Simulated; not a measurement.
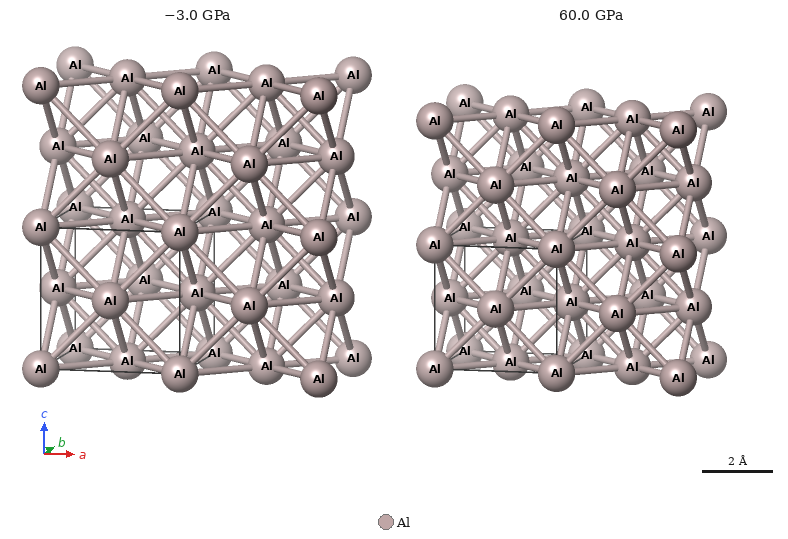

A crystal of Al (set up in Fm-3m), relaxed (cell and atoms) at several target pressures. The picture shows the first and the last member. Style: ball-and-stick. Shown: the conventional cell (4 times the calculation's cell), repeated 2 × 1 × 2 with one cell outlined, slightly off an axis. Lengths and directions refer to the drawn axes.

Computed with an electronic-structure code: DFT PBE, scalar-relativistic, plane waves, PAW. (plane-wave cutoff 420 eV; k-point mesh 18 × 18 × 18 at −3.0 to 15.0, 20 × 20 × 20 at 30.0 and 60.0 GPa; occupations gaussian; smearing width 0.1 eV; no spin polarisation; cell and atoms relaxed; force threshold 0.008 eV/Å)

```json
{"pressure (GPa)": "−3.0", "volume (Å³/atom)": "17.241", "a (Å)": "4.101"}
{"pressure (GPa)": "0.0", "volume (Å³/atom)": "16.505", "a (Å)": "4.042"}
{"pressure (GPa)": "3.0", "volume (Å³/atom)": "15.915", "a (Å)": "3.993"}
{"pressure (GPa)": "8.0", "volume (Å³/atom)": "?", "a (Å)": "?"}
{"pressure (GPa)": "15.0", "volume (Å³/atom)": "14.327", "a (Å)": "3.855"}
{"pressure (GPa)": "30.0", "volume (Å³/atom)": "13.096", "a (Å)": "3.742"}
{"pressure (GPa)": "60.0", "volume (Å³/atom)": "11.576", "a (Å)": "3.591"}
```

Question: One row is withheld. What does the calculation give there?

Answer: Murnaghan's form V = V₀(1 + B′P/B₀)^(−1/B′), with V₀ = 16.505 Å³ from the row at zero pressure, fits the other rows with B₀ = 78.4 GPa and B′ = 3.94 (largest miss 0.037 Å³). At 8.0 GPa it gives 16.505 × (1 + 3.94 × 8.0/78.4)^(−1/3.94) = 15.148 Å³ per atom. The calculation gives 15.146 Å³/atom (a = 3.928 Å). The estimate is 0.002 Å³/atom too high. From the first member to the last: Al–Al 2.900 → 2.539 Å.

The whole series:

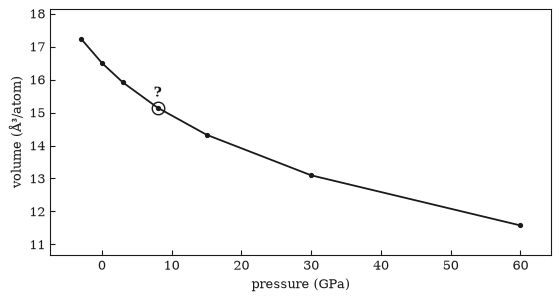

Whether another phase lies lower wasn't checked.

Timing: 7 of the runs behind this took 1.4 to 3.3 s of wall time each (median 2.9 s), on 1 to 4 threads of Arm Neoverse V1 or Intel Xeon 6975P-C (Granite Rapids). Of these: PBE cell relaxation, 1.4 s on 4 threads. Launch command of the longest: `dft run input.yaml --threads 1 --pin off --max-ram 2560MiB --backend cpu --events-out ev --progress --plain --runs-dir out`. The hosts were shared, and the program was a development build.
